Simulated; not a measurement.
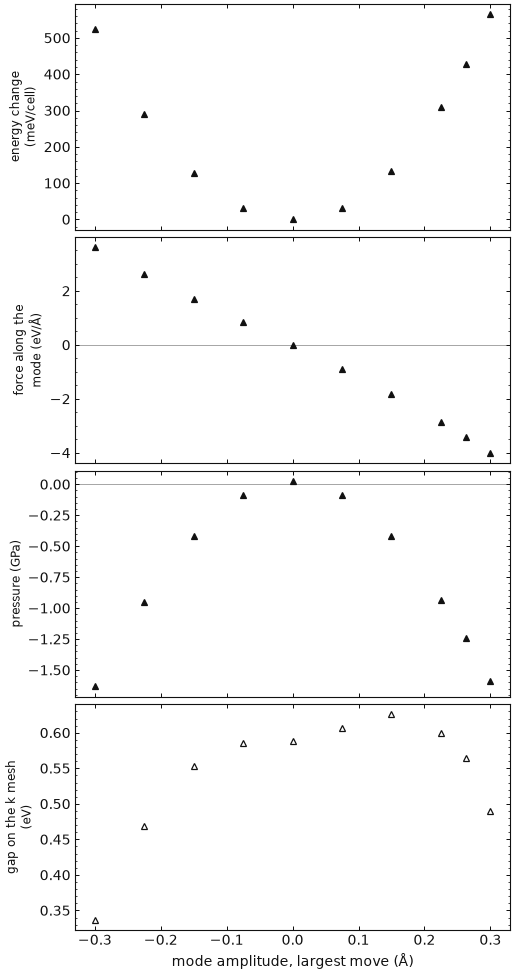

Plotted: energy change, force along the mode, pressure and gap on the k mesh against mode amplitude for Si₇Ge, space group P-43m (No. 215).

Structure:
```yaml
crystal:
  lattice:
    - [5.46797, 0.00000, 0.00000]
    - [0.00000, 5.46797, 0.00000]
    - [0.00000, 0.00000, 5.46797]
  atoms:
    - { symbol: Si, position: [0.25243, 0.25243, 0.25243] }
    - { symbol: Si, position: [0.00000, 0.50000, 0.50000] }
    - { symbol: Si, position: [0.50000, 0.50000, 0.00000] }
    - { symbol: Si, position: [0.50000, 0.00000, 0.50000] }
    - { symbol: Si, position: [0.74757, 0.25243, 0.74757] }
    - { symbol: Si, position: [0.74757, 0.74757, 0.25243] }
    - { symbol: Si, position: [0.25243, 0.74757, 0.74757] }
    - { symbol: Ge, position: [0.00000, 0.00000, 0.00000] }
```

Displacement pattern for amplitude 1 (x, y, z for each atom, in the order of the cell):
```csv
atom,x,y,z
Si1,0.48,0.48,0.48
Si2,-0.71,-0.14,-0.14
Si3,-0.14,-0.14,-0.71
Si4,-0.14,-0.71,-0.14
Si5,-0.13,-0.73,-0.13
Si6,-0.13,-0.13,-0.73
Si7,-0.73,-0.13,-0.13
Ge8,0.58,0.58,0.58
```

How it was computed, with an electronic-structure code: a normal mode of the cell frozen into a crystal at growing amplitude, by plane-wave density functional theory with PAW datasets, free energies less that of the undisturbed cell, pressure positive in compression; scalar-relativistic. Level: r2SCAN, no spin polarisation.

wave cutoff 500 eV; k mesh 6×6×6; occupations Gaussian; smearing width 0.05 eV; k shift (0, 0, 0) (mesh steps); start relaxed.

The numbers behind the figure:

| mode amplitude, largest move (Å) | energy change (meV/cell) | force along the mode (eV/Å) | pressure (GPa) | gap on the k mesh (eV) |
| --- | --- | --- | --- | --- |
| −0.3000 | 524.6 | 3.61 | −1.631 | 0.337 |
| −0.2250 | 290.8 | 2.63 | −0.948 | 0.469 |
| −0.1500 | 128.1 | 1.72 | −0.420 | 0.553 |
| −0.0750 | 32.0 | 0.85 | −0.087 | 0.585 |
| 0.0000 | 0.0 | 0.00 | 0.028 | 0.589 |
| 0.0750 | 32.6 | −0.88 | −0.086 | 0.607 |
| 0.1500 | 133.6 | −1.83 | −0.417 | 0.626 |
| 0.2250 | 309.1 | −2.87 | −0.932 | 0.600 |
| 0.2625 | 427.0 | −3.42 | −1.245 | 0.564 |
| 0.3000 | 566.1 | −4.00 | −1.588 | 0.490 |

Run times: 10 of the runs behind this (r2SCAN single point; inputs of 8 atoms) needed 11 to 19 s of wall time each (median 15 s), on 2 threads of Arm Neoverse V2 or virtual AMD Turin (Zen 5). Launch command: `dft run input.yaml --threads 2 --pin off --max-ram 5120MiB --backend cpu --events-out ev --progress --plain --runs-dir out`. The hosts were shared, and the program was a development build.
